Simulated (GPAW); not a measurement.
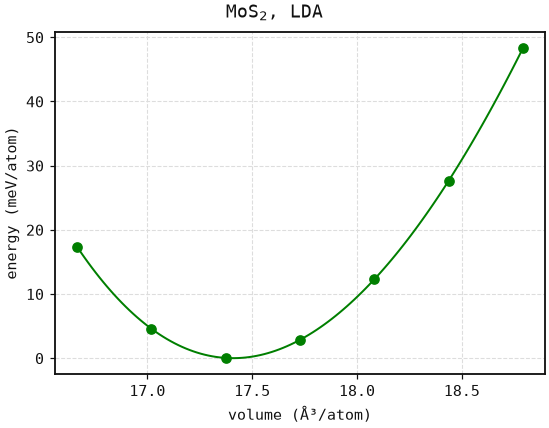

Plotted: energy against volume for MoS₂, space group R3m (No. 160).

The given structure:
```xyz
3
Lattice="1.5800 0.9122 6.1500 -1.5800 0.9122 6.1500 0.0000 -1.8244 6.1500" Properties=species:S:1:pos:R:3 pbc="T T T"
Mo    0.0000    0.0000    0.0000
S     0.0000    0.0000    7.6936
S     0.0000    0.0000    4.6125
```

Calculation (GPAW 26.7.0): PAW DFT in plane waves, on a grid or in atomic orbitals, no spin polarisation; energies at scaled volumes of the given cell, shape and fractions fixed, counted from the fit's minimum, third-order Birch-Murnaghan fit. Level: LDA.

k mesh 7×7×7; occupations Fermi–Dirac; smearing width 0.05 eV; potentials GPAW PAW data sets (gpaw data 1.2.1); wave cutoff 600 eV; program settings basis pw.

This calculation gives: equilibrium volume 17.41 Å³/atom and bulk modulus 162 GPa.

Now the level changes from LDA to r2SCAN. What happens?

The equilibrium volume rises from 17.41 to 18.22 Å³/atom (+4.7 %) and the bulk modulus falls from 162 to 148 GPa (−8.6 %).

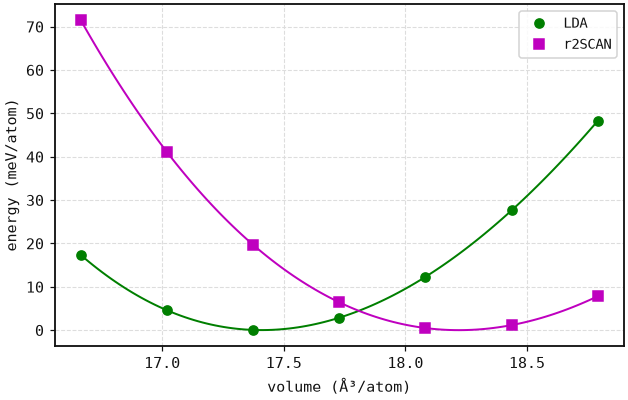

The two results together.

For LDA, limits of the calculation: the atomic fractions, and in a volume scan the shape, are frozen while scaling, which makes layered, chain and framework solids too stiff.

For r2SCAN, limits of the calculation: the atomic fractions, and in a volume scan the shape, are frozen while scaling, which makes layered, chain and framework solids too stiff.

V0 and the bulk modulus come from third-order Birch–Murnaghan fits.

Wall-clock times with 3 atoms in the input: LDA equation of state, 99 s on 4 MPI ranks of Intel Xeon 6975P-C (Granite Rapids); r2SCAN equation of state, 11 min on 4 MPI ranks of Arm Neoverse V2. This isn't a like-for-like benchmark. The hosts were shared, so the times are rough.
